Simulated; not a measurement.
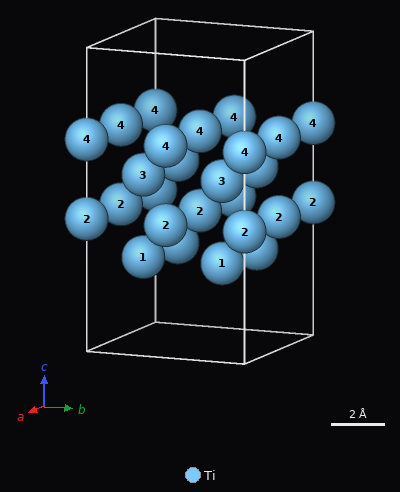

Fig. 1: The structure as given in the input (spheres-only view of the 2 × 2 repeat of the cell, with the vacuum cut short, seen slightly off an axis; atoms are numbered from 1 in the order of the input).

**Single-point calculation of Ti**

The run: single-point calculation of Ti (slab, 4 atoms in the cell). Method and program: DFT PBE, scalar-relativistic, plane waves, PAW, no spin polarisation.

The structure derives from an entry of the Crystallography Open Database. Figures and captions count atoms from 1; the log counts them from 0 in places.

**What the program printed**
```
Engine: dft, aarch64-unknown-linux-gnu
Pseudopotentials: kind: paw
Pseudopotential: Ti, paw, valence charge 12, recommended cutoff 420 eV (normal), Ti.paw
Functional definition: PBE
  parameter kappa = 0.804
  parameter beta = 0.06672455060314922
  exchange = pbe_x(kappa = kappa, mu = beta*pi^2/3)
  correlation = pbe_c(beta = beta)
Crystal: 4 atoms, lattice volume = 213.872 Å³
Basis set: ecut = 420 eV, 4227 PW (Γ), exchange–correlation on 48×48×270 points (8 copies of the dense FFT grid, shifted against one another)
Bands: 29, of which v1, the nominal top of the filled ones, is band 24 counted from 1 (23 counted from 0)
Symmetry: 8 space group operations
Space group: P4mm (ITA 99), of the structure as read, at distance tolerance 6.0e-5 Å
k-points: 15 of 64
Non-local potential: Ti, projectors of the file, l = 0: 3, l = 1: 2, l = 2: 3, l = 3: 1
PAW form: soft (Blöchl's): semilocal exchange-correlation on the pseudo side does not see the compensation charge
PAW one-centre angular grid: Ti, 590 points (default); XC on 64 Gauss nodes
Initial density: superposition of atomic densities (neutral atoms: chi_scale 0, normalization atom), corrected by the library's trained network
Initial wavefunctions: pseudopotential atomic-orbital guess
Functional: x = pbe(κ = 0.804, μ = 0.2195149727645171), c = pbe(β = 0.06672455060314922)
SCF iter   1: F=—  HF=-9996.212698 eV  |F-HF|=—  |Δ(HF+E_count)|=         —  Δρ=1.04e-2  dr2=1.30e0  ethr=1.77e-3  p=-0.001 e·Å  D=-9.69e-4 V/Å  ΔV_dip=0.02 eV  dr2_dipole=2.84e-2  V_vac-E_F(+/−)=3.44/3.42 eV  ⟨swp⟩=7.5  Hψ=2020  notcnv=0
efield: sawtooth ramp at fractional position 0.7942 (placed from the atoms, in the widest stretch of the axis that holds none; the zero of the levels goes with the place), width 0.0400; the density the first Hamiltonian is built on has a dipole p = -0.001 e·Å; the dipole correction subtracts the counter field D = -9.69e-4 V/Å, which shifts the + side's vacuum level by +0.02 eV against the − side's; the planar-averaged density in the ramp window peaks in size at 7.5e-5 e/Å³
preconditioner: auto → LDOS  [metal: Δε(μ)=0.017 eV  Ē_g=2.042 eV  σ=0.100 eV  W_gap=0.09  n_scr=32 (ndim 8)  ℏωp=10.2 eV  f_vac=0.574  D(μ)=8.04/eV (n_scr^D=60)  β→1.0]
SCF iter   2: F=—  HF=-9996.180087 eV  |F-HF|=—  |Δ(HF+E_count)|=   3.26e-2  Δρ=3.02e-3  dr2=8.82e-2  ethr=1.77e-3  p=-0.003 e·Å  D=-2.43e-3 V/Å  ΔV_dip=0.05 eV  dr2_dipole=3.90e-3  V_vac-E_F(+/−)=3.25/3.20 eV  ⟨swp⟩=1.9  Hψ=598  notcnv=0  defer=1
SCF iter   3: F=—  HF=-9996.179089 eV  |F-HF|=—  |Δ(HF+E_count)|=   9.99e-4  Δρ=8.87e-4  dr2=5.75e-3  ethr=1.84e-4  p=-0.001 e·Å  D=-5.82e-4 V/Å  ΔV_dip=0.01 eV  dr2_dipole=2.94e-4  V_vac-E_F(+/−)=3.28/3.27 eV  ⟨swp⟩=2.0  Hψ=515  notcnv=0  defer=1
SCF iter   4: F=—  HF=-9996.179201 eV  |F-HF|=—  |Δ(HF+E_count)|=   1.13e-4  Δρ=3.12e-4  dr2=2.28e-4  ethr=1.20e-5  p=-0.001 e·Å  D=-6.93e-4 V/Å  ΔV_dip=0.01 eV  dr2_dipole=1.16e-5  V_vac-E_F(+/−)=3.27/3.25 eV  ⟨swp⟩=2.1  Hψ=538  notcnv=0  defer=1
SCF iter   5: F=—  HF=-9996.179178 eV  |F-HF|=—  |Δ(HF+E_count)|=   2.29e-5  Δρ=6.69e-5  dr2=1.64e-5  ethr=4.74e-7  p=-0.001 e·Å  D=-5.47e-4 V/Å  ΔV_dip=0.01 eV  dr2_dipole=1.29e-6  V_vac-E_F(+/−)=3.26/3.25 eV  ⟨swp⟩=2.1  Hψ=653  notcnv=0  defer=1
SCF iter   6: F=—  HF=-9996.179171 eV  |F-HF|=—  |Δ(HF+E_count)|=   7.06e-6  Δρ=3.18e-5  dr2=2.81e-6  ethr=3.43e-8  p=-0.001 e·Å  D=-4.89e-4 V/Å  ΔV_dip=0.01 eV  dr2_dipole=8.81e-9  V_vac-E_F(+/−)=3.26/3.25 eV  ⟨swp⟩=2.8  Hψ=726  notcnv=0
SCF iter   7: F=—  HF=-9996.179172 eV  |F-HF|=—  |Δ(HF+E_count)|=   2.89e-7  Δρ=8.19e-6  dr2=2.29e-7  ethr=5.85e-9  p=-0.001 e·Å  D=-4.81e-4 V/Å  ΔV_dip=0.01 eV  dr2_dipole=3.88e-9  V_vac-E_F(+/−)=3.25/3.24 eV  ⟨swp⟩=2.3  Hψ=665  notcnv=0
SCF iter   8: F=-9996.179172 eV  HF=-9996.179172 eV  |F-HF|=3.12e-8  |Δ(HF+E_count)|=   1.44e-7  Δρ=2.82e-6  dr2=5.36e-8  ethr=2.08e-10  p=-0.001 e·Å  D=-4.81e-4 V/Å  ΔV_dip=0.01 eV  dr2_dipole=1.61e-9  V_vac-E_F(+/−)=3.25/3.24 eV  ⟨swp⟩=8.4  Hψ=1771  notcnv=0
SCF 1 converged in 8 iterations: F = -9996.179172 eV  dr2 = 5.36e-8
  greatest PAW one-centre occupation: 0.999 electrons in one spin orbital (limit 2), on the Ti atom at site 1 (counted from 0), in its partial waves of l = 0
```

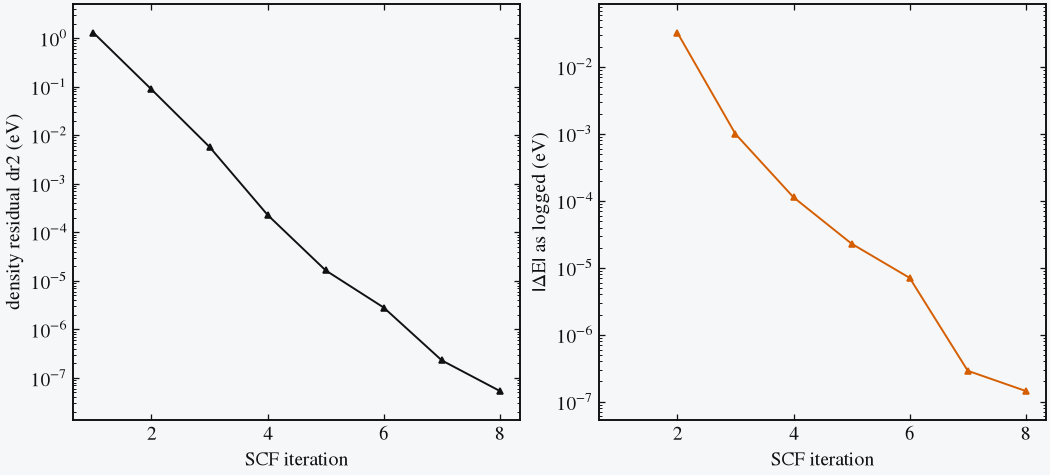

Fig. 2: Convergence of the self-consistent field: density residual dr2 and size of the energy change against the SCF iteration. The residual falls at every step.

```
SCF converged after 8 iterations
Free energy (F): -9996.179172 eV
Harris-Foulkes:  -9996.179172 eV  (|F-HF|=3.12e-8)
Internal energy: -9996.140512 eV  (E = F + TS)
E sigma→0 (E₀):  -9996.159842 eV
Entropy (-TS):   -0.038660 eV (-9.665 meV/atom)
Fermi energy:    2.204434 eV
Dipole field:    D = -0.000533 V/Å  (p = -0.000630 e·Å, saw-weighted, corrected)
Work function:   Φ+ = 3.2536 eV   Φ− = 3.2428 eV
Levels:          The Fermi level and band energies are counted from a zero that moves with the ramp; work functions are not
--- Per-component energies (eV) ---
  E_band       = -1156.434384
  E_kinetic    = 1085.483802
  E_local      = -35225.301533  (includes V_loc(G=0)·N_el)
  E_nonlocal   = 35.892843
  E_hartree    = 17058.007219
  E_xc         = -386.275996
  E_vxc        = -482.871318  (∫ρ·V_xc dr)
  E_paw        = -4191.635677  (= ΣΔE_a)
  E_vpaw       = -685.618508  (= ΣTr[D̂ρ^β])
  E_aug_tail   = 0.000506  (compensation charges beyond the density's cutoff)
  E_efield     = 0.000000  (sawtooth field / dipole correction)
  E_vefield    = 0.000740  (∫n·V_field dr)
  E_ewald      = 11627.688324
  E_smearing   = -0.038660  (= −TS)
  E_closure    = 0.000000  (closes the sum)
  Σ components = -9996.179172   (vs F -9996.179172, Δ=0.00e0)
--- Forces (eV/Å), atoms counted from 1 ---
  atom   1  Ti     0.00000000     0.00000000     0.57062412
  atom   2  Ti    -0.00000000     0.00000000    -0.53121698
  atom   3  Ti     0.00000000     0.00000000     0.02857216
  atom   4  Ti    -0.00000000     0.00000000    -0.06795025
  max |Σ_I F_I| component: 2.90e-5 eV/Å
--- Band table (eV; the first three rows and the last of 15) ---
  k-point 0: bands = ["-54.8257", "-54.6980", "-54.0958", "-53.9207", "-31.1930", "-31.0684", "-30.9937", "-30.9937", "-30.8899", "-30.8899", "-30.4571", "-30.3464", "-30.3464", "-30.1769", "-30.0447", "-30.0447", "-3.0616", "-1.4997", "0.0705", "0.2809", "0.3481", "1.3320", "2.4083", "2.5229", "2.9004", "3.1170", "3.1170", "3.2382", "3.2447"]
  k-point 1: bands = ["-54.8237", "-54.6954", "-54.0909", "-53.9243", "-31.1946", "-31.0719", "-31.0142", "-30.9894", "-30.9126", "-30.8837", "-30.4493", "-30.3796", "-30.3393", "-30.1528", "-30.0588", "-30.0568", "-2.8043", "-1.2876", "0.1923", "0.3794", "0.5013", "1.3781", "2.3916", "2.4712", "2.7714", "2.8140", "3.0460", "3.2085", "3.3481"]
  k-point 2: bands = ["-54.8187", "-54.6892", "-54.0781", "-53.9342", "-31.1991", "-31.0849", "-31.0602", "-30.9790", "-30.9628", "-30.8685", "-30.4462", "-30.4295", "-30.3184", "-30.1197", "-30.0902", "-30.0849", "-2.0844", "-0.7420", "0.3359", "0.5466", "0.9107", "1.6934", "2.1477", "2.3743", "2.4821", "2.5445", "2.9930", "3.2462", "3.3254"]
  k-point 14: bands = ["-54.8018", "-54.6703", "-54.0448", "-53.9416", "-31.1557", "-31.1216", "-31.1216", "-31.0316", "-31.0292", "-31.0292", "-30.4820", "-30.4820", "-30.3461", "-30.2763", "-30.0767", "-30.0767", "0.2868", "0.2909", "1.3304", "1.3670", "1.5164", "1.5164", "1.8362", "1.8362", "2.0709", "2.0709", "3.9417", "3.9417", "4.1724"]
```

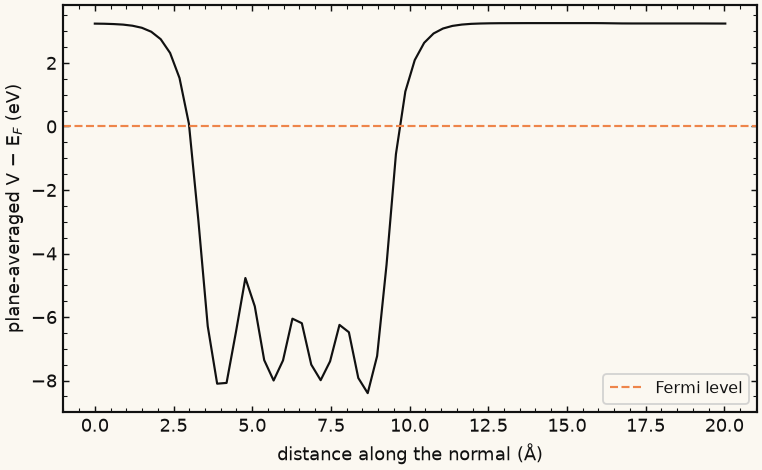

Fig. 3: Plane average of the electrostatic potential energy of an electron across the cell, from the Fermi level. The vacuum level lies 3.25 eV above the Fermi level.

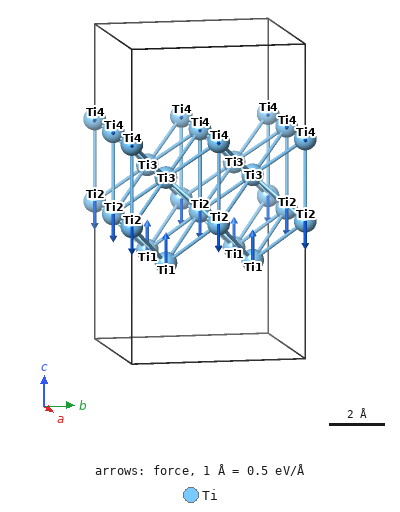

Fig. 4: Forces on the atoms as blue arrows (ball-and-stick view of the 2 × 2 repeat of the cell, with the vacuum cut short, seen slightly off an axis; atoms are numbered from 1 in the order of the input); the smallest are left out. The largest act on Ti1 (0.57 eV/Å); Ti2 (0.53 eV/Å). The geometry is not a stationary point of this energy.

The run was set up as follows.

**Input file**
```yaml
crystal:
  lattice:
    - [3.2555055347, 0.0, 0.0]
    - [0.0, 3.2555055347, 0.0]
    - [0.0, 0.0, 20.1798089631]
  atoms:
    - { symbol: Ti, position: [0.5, 0.5, 0.198217932] }
    - { symbol: Ti, position: [0.0, 0.0, 0.2788803788] }
    - { symbol: Ti, position: [0.5, 0.5, 0.3551905195] }
    - { symbol: Ti, position: [0.0, 0.0, 0.4301234456] }
basis:
  ecutwfc: 420
kpoints:
  mp_grid: { grid: [8, 8, 1] }
hamiltonian:
  xc: pbe
scf:
  occupations: { method: gaussian, width: 0.1 }
output:
  forces: true
  eigenvalues: true
efield:
  axis: 3
  dipole_correction: true
  ramp_width: 0.04
```

Launch command:
```bash
dft run input.yaml --threads 1 --pin off --max-ram 3072MiB --backend cpu --events-out ev --progress --plain --runs-dir out
```

**Results in brief**

```tsv
quantity	value
outcome	converged
electrons treated	48
free energy	−9996.1792 eV
work function, top face	3.25 eV
work function, bottom face	3.24 eV
Fermi energy	2.204 eV
gap on the k-point mesh	none (metallic)
work function (upper face)	3.25 eV
largest force (length of the vector)	0.571 eV/Å
hardware	1 thread of Arm Neoverse V2, 24 GiB of memory available, shared host
wall time	5.2 s
peak memory	0.37 GiB
```
